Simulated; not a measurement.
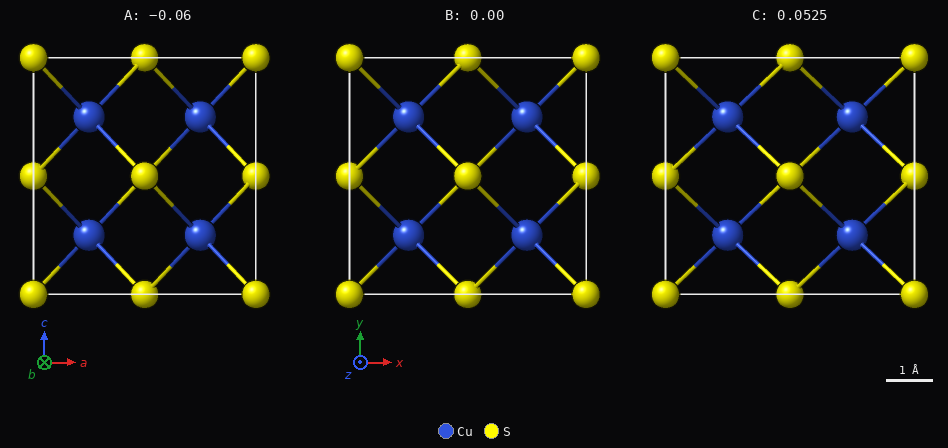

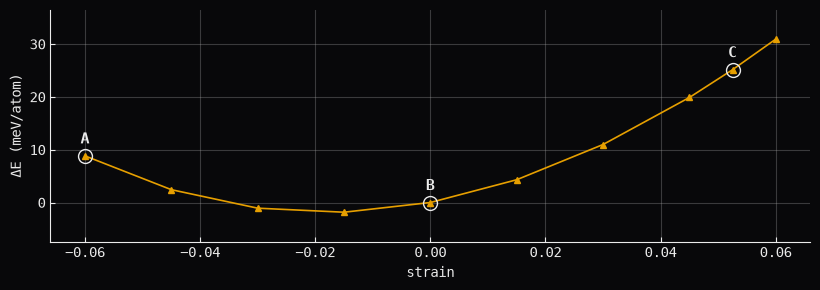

Solid CuS (F-43m): the cell is strained along x alone, with the atoms kept at their fractional coordinates. x, y and z are the Cartesian axes of the input. The lettered frames are marked on the plot. The picture is a ball-and-stick view of the conventional cell (4 times the calculation's cell), seen along the b axis. Lengths and directions refer to the drawn axes.

The calculation used DFT PBEsol, scalar-relativistic, plane waves, PAW. (plane-wave cutoff 420 eV; k-point mesh 16 × 16 × 16; occupations gaussian; smearing width 0.15 eV; no spin polarisation). Energies (free energies at the smearing named) are counted from the cell as listed in its source, which wasn't relaxed.

### Read off the main features of the energy profile.

The lowest computed point lies at the strain −0.015 (−1.8 meV/atom). At the ends of the scan the energy is 8.8 meV/atom (−0.06) and 30.9 meV/atom (0.06). The unrelaxed reference is under a pressure of −1.9 GPa, which tilts the curve. The distortion takes the space group from F-43m to I-4m2. At the strain −0.06 the cell of the drawing goes a 5.160 → 4.850 Å.

Timing: 10 of the runs behind this (PBEsol single point; inputs of 2 atoms) needed 3.5 to 11 s of wall time each (median 8.3 s), on one thread (processor not recorded). The program was a development build.
